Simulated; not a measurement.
## Electronic structure of Al₂GaN₃ in real space

```xyz
24
Lattice="-11.4579 0.0000 -0.0004 0.0000 3.1268 0.0000 1.8924 0.0000 -7.1565" Properties=species:S:1:pos:R:3 pbc="T T T"
Al   -5.2127    1.5634   -4.3710
Al    0.5163    0.0000   -4.3708
Al   -6.5793    1.5634   -1.5981
Al   -0.8503    0.0000   -1.5979
Al   -7.8512    0.0000   -3.9758
Al   -2.1222    1.5634   -3.9756
Al   -9.1607    1.5634   -6.3471
Al   -3.4317    0.0000   -6.3469
Ga   -6.4990    0.0000   -6.7445
Ga   -0.7700    1.5634   -6.7444
Ga   -9.6749    1.5634   -1.9915
Ga   -3.9460    0.0000   -1.9913
N    -8.2250    0.0000   -5.8326
N    -2.4961    1.5634   -5.8325
N    -5.6615    0.0000   -1.0548
N     0.0675    1.5634   -1.0547
N    -6.8929    1.5634   -3.4707
N    -1.1640    0.0000   -3.4705
N    -8.2402    1.5634   -0.7052
N    -2.5112    0.0000   -0.7050
N    -9.5424    0.0000   -3.1180
N    -3.8134    1.5634   -3.1178
N    -5.0852    0.0000   -5.4161
N     0.6437    1.5634   -5.4159
```

Space group Cm; a cell that goes back to a database of computed crystals (as listed there, or changed since), not necessarily the ambient phase; started from the database structure prototype, which need not be the ambient phase.

All numbers below come from an electronic-structure code, DFT, r2SCAN+rVV10, plane waves, PAW.

Core electrons are frozen (PAW), and the valence fields are smoothed inside the atomic spheres.

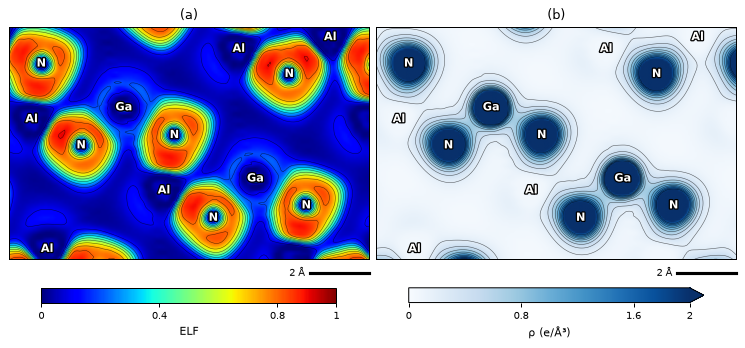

Figure 1. (a) electron localisation function; (b) valence charge density (pseudo) on the (010) plane of the conventional cell.

Interpret the plot.

Answer.
- Atoms in the plane: Al, Ga and N.
- Al–N (1.88 Å): ρ is about 0.71 e/Å³ halfway; the ELF peaks at about 0.90 between the atoms, as expected for a shared but strongly polarised pair.
- Ga–N (1.95 Å): ρ is about 0.73 e/Å³ halfway; the ELF peaks at about 0.85 in the valence shell of N, 0.7 Å from its nucleus, and is about 0.45 at the midpoint.
- Between the atoms the lowest density in this plane is 0.03 e/Å³.

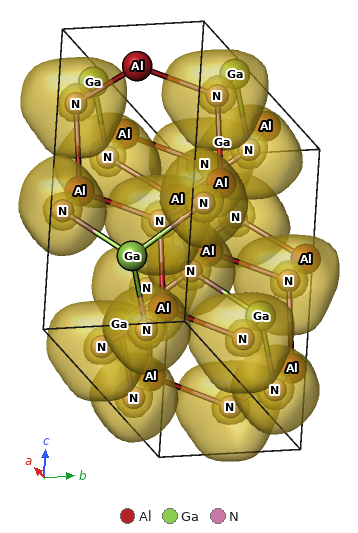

Figure 2. Isosurface of the ELF at 0.65 (yellow), seen at an oblique angle. Only the valence region is drawn (cores and ρ < 0.01 e/Å³ removed). Sticks mark near contacts.

What do the ELF domains correspond to?

Answer. The surface consists of twelve regions on N in which the atom's valence shell and bonds are merged, counted in one cell of 24 atoms. Regions shared between cells count once. Along the contacts the grid gives the following. Ga–N (1.93 Å): the ELF peaks at about 0.85 in the valence shell of N, 0.7 Å from its nucleus, and is about 0.50 at the midpoint.

Does the calculation make it a metal, or give it a gap?

Answer. It is gapped, with a Kohn–Sham gap of 3.9 eV at the computed k-points (the band edges may lie off the mesh, which would make the gap smaller).

Run time: the r2SCAN+rVV10 single point behind this (12 atoms in its input) took 54 s of wall time on 4 threads of Arm Neoverse V2, with a peak memory of 1.3 GiB. The command was `dft run input.yaml --threads 4 --pin off --max-ram 4608MiB --backend cpu --events-out ev --progress --plain --runs-dir out`. The host was shared with other jobs. The program was a development build.
